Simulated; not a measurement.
```xyz
4
Lattice="-4.1653 -0.2496 0.0000 0.0000 0.0000 -4.3661 1.7232 -5.9490 0.0000" Properties=species:S:1:pos:R:3 pbc="T T T"
Pb   -2.2095   -4.6775    0.0000
Pb   -0.2769   -1.6529   -2.1831
S    -2.0801   -1.7577    0.0000
S    -0.3178   -4.3091   -2.1831
```

Space group Pm; a structure from a database of computed crystals, not necessarily the ambient phase; changed on purpose from its base cell (strained and moved within a subgroup); not relaxed (largest force 0.5 eV/Å).

Theory: DFT PBE, scalar-relativistic, plane waves, PAW.

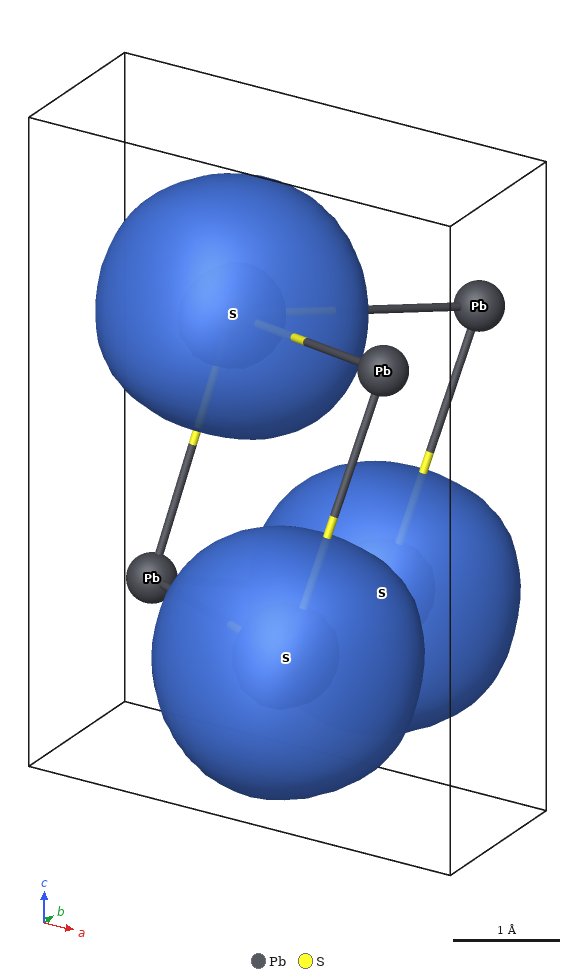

PbS. Isosurface of the ELF at 0.65 (blue), seen slightly off an axis. Only the valence region is drawn (cores and ρ < 0.01 e/Å³ removed). Sticks mark near contacts.

In a PAW calculation such maps are meaningful between the atoms, not at the nuclei.

What do the ELF domains correspond to?

Answer. At this value the surface marks out two regions wrapped around S (the valence shell of each), counted in one cell of 4 atoms. Any copies at cell faces, edges or corners count once.

Values along some short contacts:
Pb–S (2.66 Å): the ELF peaks at about 0.85 in the valence shell of S, 0.8 Å from its nucleus, and drops to about 0.25 between the two atoms. Pb–S (2.83 Å): the ELF peaks at about 0.85 in the valence shell of S, 0.8 Å from its nucleus, and drops to about 0.25 between the two atoms.

Does the calculation give a band gap?

Answer. It is gapped, with a Kohn–Sham gap of 0.95 eV on the k-point mesh, an upper bound to the gap of this method.

Run time: the PBE single point behind this (4 atoms in its input) took 73 s of wall time on one thread (processor not recorded). The command was `dft run input.yaml --threads 1 --pin off --max-ram 1331MiB --backend cpu --events-out ev --progress --plain --runs-dir out`. The program was a development build.
